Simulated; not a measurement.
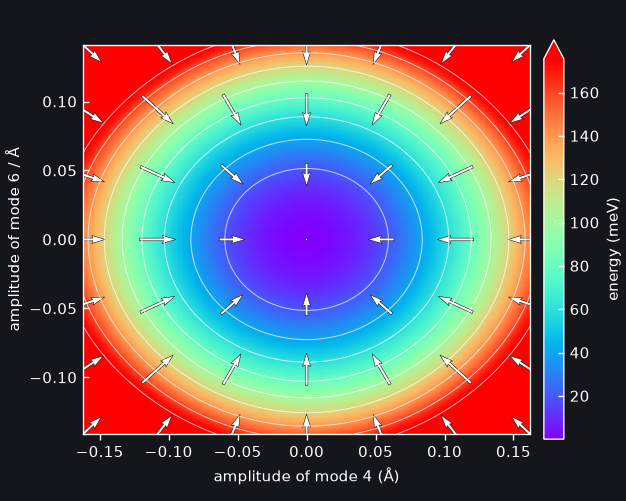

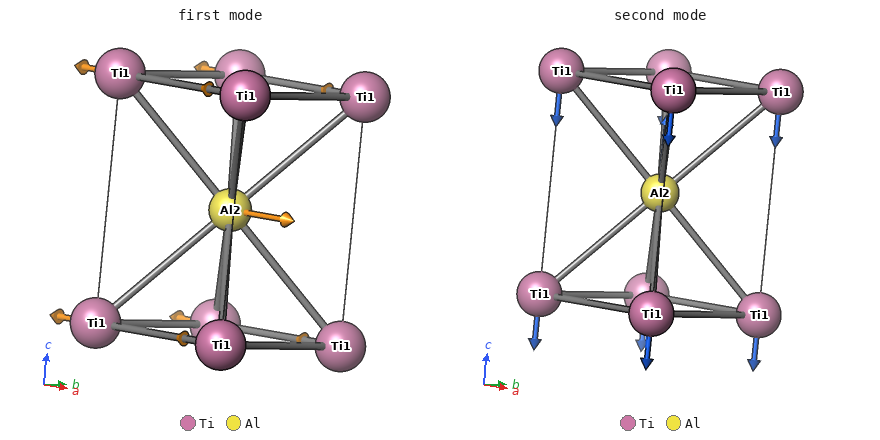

Energy landscape of TiAl (P4/mmm, No. 123; 2 atoms in the cell). 
- The energy is mapped over two normal modes frozen in (zone-centre modes of the 2-atom cell of this scan).
- Coordinates scanned: (1) amplitude of mode 4 (271 cm⁻¹), largest displacement; (2) amplitude of mode 6 (311 cm⁻¹), largest displacement.
- Nothing is relaxed (the cell and all other modes fixed).
- Grid: 7 × 7 points; 16 points were computed and 33 follow by symmetry.
- Points are written as (first, second).
- All energies are given in meV per cell relative to the lowest grid point.
- Level of theory: DFT PBEsol, scalar-relativistic, plane waves, PAW. Settings: cutoff 520 eV, k-mesh 16×16×12 in the order of the run's cell vectors, gaussian smearing 0.15 eV, no spin polarisation.

In the figure: a smooth colour map with a few white contour lines, arrows along the force (downhill), their lengths compressed, one colour for all values above the top of the scale. Between grid points the surface is interpolated. The second picture is the structure at the lowest point

Q: Where are the wells?

A: The lowest grid point is at (0.000 Å, 0.000 Å). No other kind of well shows on this grid. The highest grid point, (−0.162 Å, −0.141 Å), lies 318 meV above the lowest.

Grid values (meV):

```
second ↓, first →  −0.162  −0.108  −0.054  0.000  0.054  0.108  0.162
            0.141     318     227     171    153    171    227    318
            0.094     222     136      84     67     84    136    222
            0.047     165      83      33     17     33     83    165
            0.000     146      66      17      0     17     66    146
           −0.047     165      83      33     17     33     83    165
           −0.094     222     136      84     67     84    136    222
           −0.141     318     227     171    153    171    227    318
```

Each point was launched as `dft run input.yaml --threads 1 --pin off --max-ram 2048MiB --backend cpu --events-out ev --progress --plain --runs-dir out`. Time for the 16 points that were run: 17 min on 1 thread of Arm Neoverse N1, with other jobs on the host.

PAW datasets: the set soft_1.
